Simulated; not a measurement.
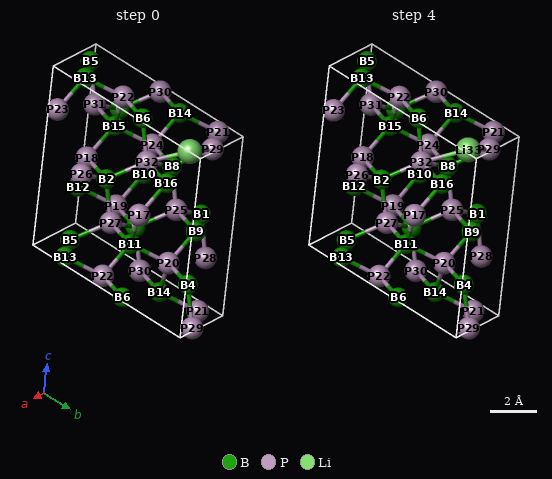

The structure of a defect cell of composition LiB$_{16}$P$_{16}$ (cell charge +1) before (left) and after (right) a relaxation, at one scale.

Style: ball-and-stick. Shown: the cell of the calculation, slightly off an axis.

Case: Li interstitial, charge +1, atoms relaxed.

Method: DFT PBE, scalar-relativistic, plane waves, PAW. Settings: plane-wave cutoff 420 eV; k-point mesh 2 × 2 × 2; occupations gaussian; smearing width 0.02 eV; mesh shifted by (0.5, 0.5, 0.5); no spin polarisation; atoms relaxed in a fixed cell; force threshold 0.02 eV/Å; at most 60 steps.

Summarise the run.

Answer. The atom that moves furthest is the Li atom (0.13 Å roughly along [1 2 3]). Largest moves by element: Li 0.13 Å, P 0.07 Å, B 0.04 Å. The lattice vectors keep their values. Near-neighbour distances that change, for instance: Li–P 2.064 → 2.250 Å, B–Li 1.914 → 2.065 Å, Li–P 2.327 → 2.413 Å, Li–P 2.488 → 2.413 Å. Bond angles that change, for instance: P–Li–P 94.6° → 90.2°, P–Li–P 86.0° → 90.2°, P–Li–P 169.2° → 173.2°. The energy falls by 0.366 eV per cell of the calculation in 4 geometry steps. The largest force component goes from 2 to 0.011 eV/Å.

Limits of the set-up: the periodic images lie only 7.7 Å apart, so the values are limited by the cell's size; the cell is charged, on a uniform background, and energies carry no finite-size correction.

Timing: a run of the PBE relaxation behind this (33 atoms in its input) needed 26 s of wall time on 4 threads of Arm Neoverse V2, with a peak memory of 0.97 GiB. Command: `dft run input.yaml --threads 4 --pin off --max-ram 8192MiB --backend cpu --events-out ev --progress --plain --runs-dir out`. The host was shared, and the program was a development build.
